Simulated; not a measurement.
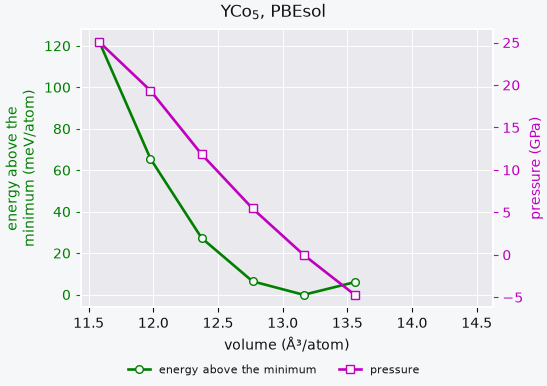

The figure shows the energy above the minimum and pressure against volume for YCo₅, space group P6/mmm (No. 191).

Cell as given: a = 4.838 Å, b = 4.838 Å, c = 3.897 Å, α = 90.00°, β = 90.00°, γ = 120.00°; 6 atoms.

Computed with an electronic-structure code: third-order Birch-Murnaghan fit to density functional energies at scaled volumes of the given relaxed cell, shape and atoms relaxed at each volume (as far as symmetry leaves them free); energies count from the fitted minimum; plane waves with PAW datasets, Γ-centred k mesh. Level: PBEsol, collinear spin. The state reached is ferromagnetic.

wave cutoff 420 eV; k mesh 12×12×10; occupations Gaussian; smearing width 0.1 eV.

The points at volume 13.952 Å³/atom and 14.478 Å³/atom are left out of the plot. What values does the calculation give there?

```tsv
volume (Å³/atom)	energy above the minimum (meV/atom)	pressure (GPa)
13.952	22.8	-8.69
14.478	58.9	-13.03
```

Run times: 7 of the runs behind this (inputs of 6 atoms) needed 56 s to 7.4 min of wall time each (median 99 s), on 1 to 2 threads of various AMD EPYC, Arm Neoverse and Intel Xeon processors. The hosts were shared, and the program was a development build.
